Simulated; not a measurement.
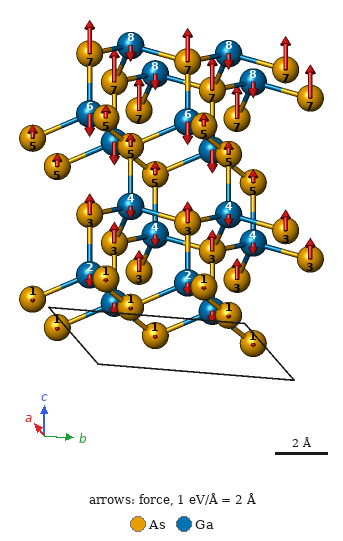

Starting geometry of a slab of composition GaAs (cut from the P6_3mc phase) with the computed forces as red arrows. The picture is a ball-and-stick view of the 2 × 2 repeat of the cell, outlined in the plane, without the vacuum, seen from a free direction.

Case: (0 0 1) slab, atoms relaxed. The slab is the (0 0 1) face of GaAs.

All numbers below come from DFT PBEsol, scalar-relativistic, plane waves, PAW. Settings: plane-wave cutoff 420 eV; k-point mesh 9 × 9 × 1; occupations gaussian; smearing width 0.05 eV; no spin polarisation; dipole correction; atoms relaxed in a fixed cell; force threshold 0.02 eV/Å; at most 60 steps.

Is this structure relaxed? If not, where do the atoms go?

It isn't relaxed: the largest force vector, on As7, is 0.70 eV/Å. The final displacements follow the starting forces only in part (cosine between the two patterns 0.80). The atom that moves furthest relative to the layer's centre is As7 (0.090 Å along the normal (+c)). Largest moves by element: As 0.090 Å, Ga 0.049 Å. The cell doesn't change. Among the contacts that change: Ga6–As7 2.460 → 2.561 Å, Ga2–As3 2.460 → 2.537 Å, Ga4–As5 2.460 → 2.513 Å, As7–Ga8 2.448 → 2.414 Å. Bond angles that change, for instance: Ga6–As7–Ga8 109.8° → 107.4°, Ga8–As7–Ga8 109.2° → 111.5°, As7–Ga8–As7 109.2° → 111.5°. The energy falls by 55.8 meV per cell of the calculation in 3 geometry steps. Largest force component: 0.7 eV/Å at the start, 0.011 eV/Å at the end. The run took 110 s on 1 thread of Intel(R) Xeon(R) Platinum 8259CL CPU @ 2.50GHz (Skylake/Cascade Lake), with other jobs on the host, peak memory 0.7 GiB.
